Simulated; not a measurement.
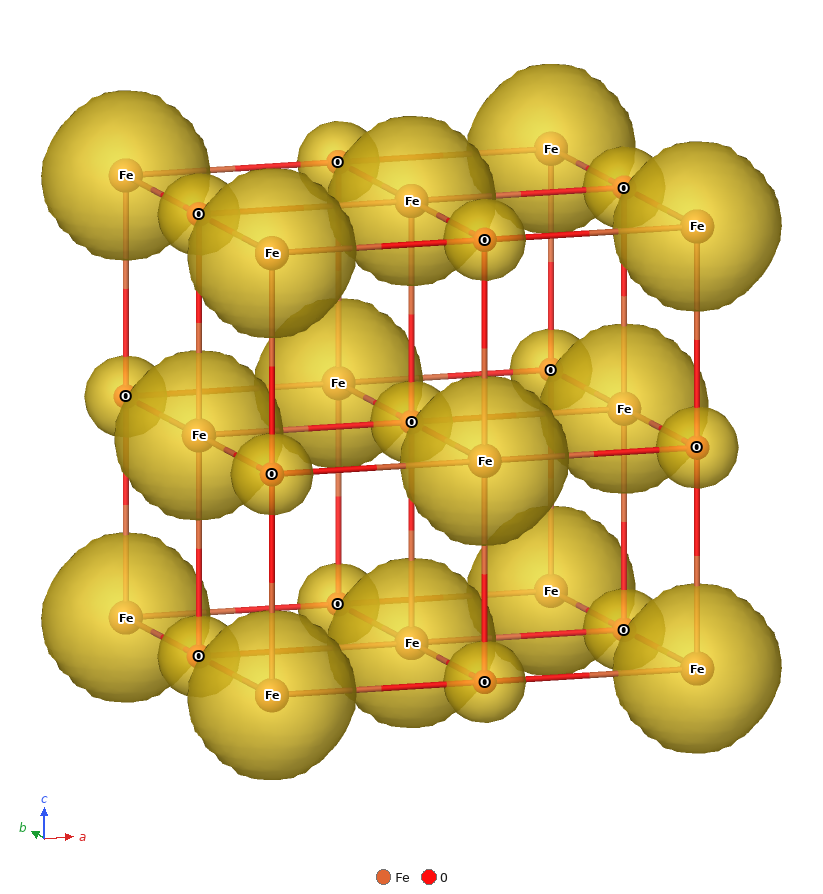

Figure. FeO. Isosurface of the magnetisation density (up minus down) at +0.3 e/Å³ (yellow), seen slightly off an axis. Sticks mark near contacts.

Space group Fm-3m; started from the FeO prototype; changed on purpose from its base cell (volume × 1.040); computed pressure about −7 GPa in this cell; spin-polarised.

Computed with DFT PBE, scalar-relativistic, plane waves, PAW.

In a PAW calculation such maps are meaningful between the atoms, not at the nuclei.

> Which atoms carry the moments, and with what signs?

The largest spin moments sit on Fe: +3.5 μB (×4) in one cell of 8 atoms, with smaller moments on other sites: O (up to +0.31 μB): parallel main moments, as they must be, since the calculation's own cell holds one magnetic site. The cell of the calculation (2 atoms) carries 4.0 μB of net spin moment.

Cost: the PBE single point behind this (2 atoms in its input) took 2.2 s of wall time on 4 threads of Arm Neoverse V2, with a peak memory of 0.35 GiB. The host was shared with other jobs. The program was a development build.
